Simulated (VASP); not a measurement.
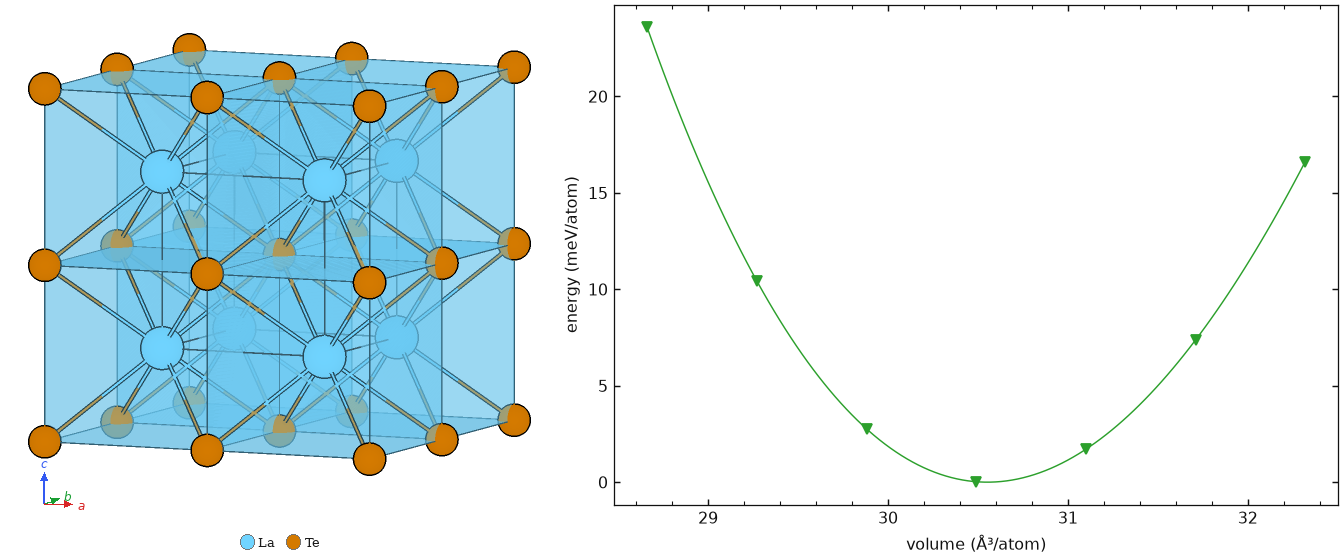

The picture above shows the energy against volume for LaTe, space group Pm-3m (No. 221). The conventional cell is drawn beside the plot.

Starting cell:
```yaml
crystal:
  lattice:
    - [3.93609, 0.00000, 0.00000]
    - [0.00000, 3.93609, 0.00000]
    - [0.00000, 0.00000, 3.93609]
  atoms:
    - { symbol: La, position: [0.00000, 0.00000, 0.00000] }
    - { symbol: Te, position: [0.50000, 0.50000, 0.50000] }
```

Method: plane-wave DFT, no spin polarisation; energies at scaled volumes of the given cell, shape and fractions fixed, counted from the fit's minimum, third-order Birch-Murnaghan fit (VASP 6.6.1). Level: PBE.

k mesh 7×7×7; occupations Fermi–Dirac; smearing width 0.05 eV; potentials VASP PAW PBE potentials, recommended; wave cutoff 520 eV.

This calculation gives: equilibrium volume 30.55 Å³/atom and bulk modulus 57.6 GPa.

Now La is replaced by Ba on all its sites, which gives BaTe in the same structure. The second calculation uses k mesh 6×6×6. Predict the effect.

The equilibrium volume rises from 30.55 to 38.80 Å³/atom (+27 %) and the bulk modulus falls from 57.6 to 31.7 GPa (−45 %).

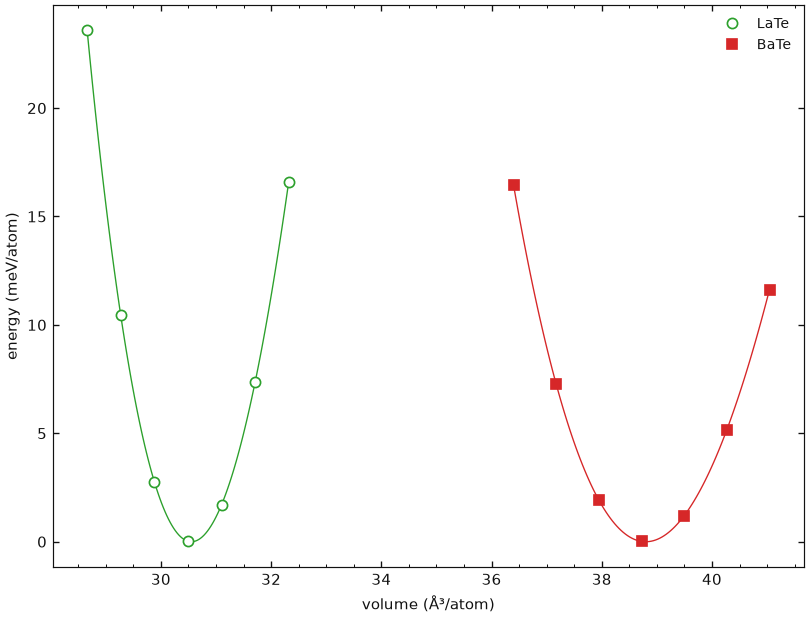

The two results together.

V0 and the bulk modulus come from third-order Birch–Murnaghan fits.

Wall times with 2 atoms in the input: PBE single point (2 runs), 13 to 25 s each; PBE equation of state (13 runs), 14 s to 3.1 min each. They ran on one MPI rank of AMD EPYC 7R43 (Zen 3) or Intel Xeon Platinum 8488C (Sapphire Rapids). Launch command: `mpirun -np 1 vasp_std > vasp.out`. Each time covers all that its run computed. The hosts were shared with other jobs, which can slow a run.
